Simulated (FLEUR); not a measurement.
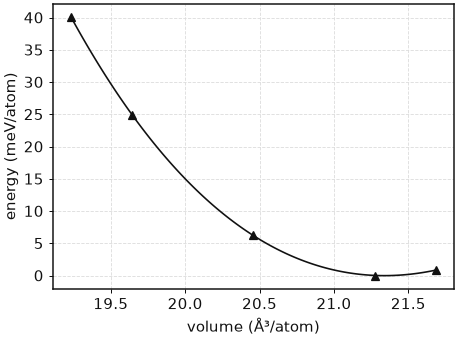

The picture above shows the energy against volume for AgCl, space group Fm-3m (No. 225).

Cell as given: a = 3.868 Å, b = 3.868 Å, c = 3.868 Å, α = 60.00°, β = 60.00°, γ = 60.00°; 2 atoms.

Calculation (FLEUR MaX-R8.1 (later development tree)): all-electron LAPW DFT, no spin polarisation; energies at scaled volumes of the given cell, shape and fractions fixed, counted from the fit's minimum, third-order Birch-Murnaghan fit. Level: r2SCAN.

```
         setting                          value
          k mesh                          8×8×8
     occupations                    Fermi–Dirac
  smearing width                        0.05 eV
      potentials                   all electron
program settings  basis FLAPW, kmax 4.92 1/bohr
```

This calculation gives: equilibrium volume 21.34 Å³/atom and bulk modulus 50.5 GPa.

Now Ag is replaced by Na on all its sites, which gives NaCl in the same structure. Predict the effect.

The equilibrium volume rises from 21.34 to 22.04 Å³/atom (+3.3 %) and the bulk modulus falls from 50.5 to 28.1 GPa (−44 %).

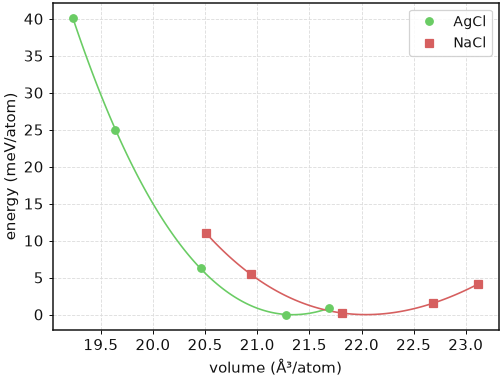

The two results together.

V0 and the bulk modulus come from third-order Birch–Murnaghan fits.
